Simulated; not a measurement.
System: BN, space group Fmm2 (No. 42).

Starting cell:
```xyz
2
Lattice="0.0000 3.4953 2.1661 1.2516 0.0000 2.1661 1.2516 3.4953 0.0000" Properties=species:S:1:pos:R:3 pbc="T T T"
N     1.2516    3.4953    2.8881
B     1.2516    3.4953    0.0002
```

Calculation: plane-wave DFT, no spin polarisation; energies at scaled volumes of the given cell, shape and fractions fixed, counted from the fit's minimum, third-order Birch-Murnaghan fit. Level: HSE06.

k mesh 8×8×8; occupations Fermi–Dirac; smearing width 0.05 eV; potentials built-in PAW; wave cutoff 420 eV; density cutoff 1680 eV.

Describe the result: the energy against volume. The volume takes the values 8.91, 9.10, 9.29, 9.48, 9.67, 9.86, 10.04 Å³/atom.

A third-order Birch–Murnaghan fit gives V0 = 9.42 Å³/atom, B0 = 241 GPa and B′ = 3.5. The energy is 22.40 meV/atom at volume 8.91 Å³/atom and 28.65 meV/atom at 10.04 Å³/atom; the lowest computed point is at volume 9.48 Å³/atom (0.27 meV/atom).

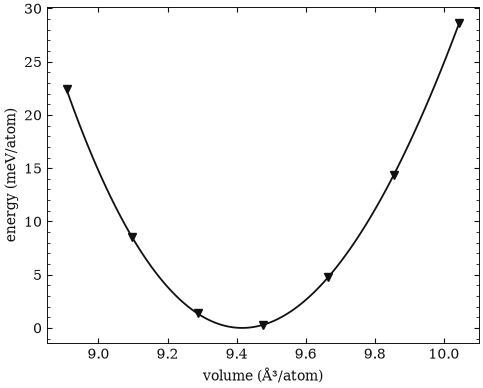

Note: the atomic fractions, and in a volume scan the shape, are frozen while scaling, which makes layered, chain and framework solids too stiff.

Run time: the HSE06 equation of state behind this (2 atoms in its input) took 5.5 min (wall time) on 2 threads of AMD EPYC 7R13 (Zen 3). The host was shared, so the time is rough. The program was a development build.
